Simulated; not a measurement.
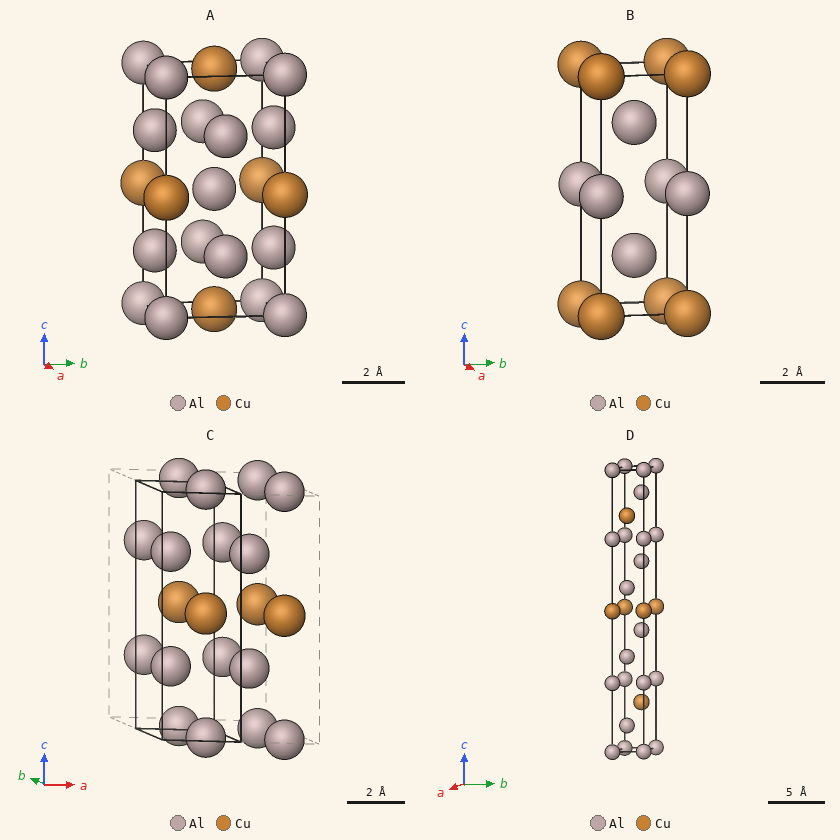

Four structures of Al$_{3}$Cu, each relaxed to rest (conventional cells in solid outline, small ones repeated, each panel with its own scale). Method: DFT PBE, scalar-relativistic, plane waves, PAW, without spin polarisation.

### Give the type and space group of each panel.

A: 8 atoms a cell on a body-centred tetragonal lattice, I4/mmm; B: 4 atoms a cell on a primitive tetragonal lattice, P4/mmm; C: 4 atoms a cell on a primitive hexagonal lattice, P-6m2; D: 12 atoms a cell on a rhombohedral (trigonal R) lattice, R-3m.

### Rank them by energy, lowest first.

B, then D (+41 meV/atom), A (+56 meV/atom) and C (+77 meV/atom), energies at zero smearing.

### Collect the results in a table.

| panel | structure | E − E(lowest) (meV/atom) | volume (Å³/atom) | gap (eV) |
| --- | --- | --- | --- | --- |
| B | P4/mmm | 0 | 15.1 | metal |
| D | R-3m | 41 | 15.2 | metal |
| A | I4/mmm | 56 | 15.2 | metal |
| C | P-6m2 | 77 | 15.2 | metal |

Some of these may be structure types tried for this composition rather than known phases, and the most stable form need not be among them. Gaps are taken on the k-mesh, the band path or extra points of each run.

Wall times with 4 atoms in the input: PBE single point, 6.7 s; PBE cell relaxation (3 runs), 48 s to 6.6 min each. They ran on one thread of various Intel Xeon processors. The times give a sense of scale, and aren't a controlled comparison. The hosts were shared, and the program was a development build.
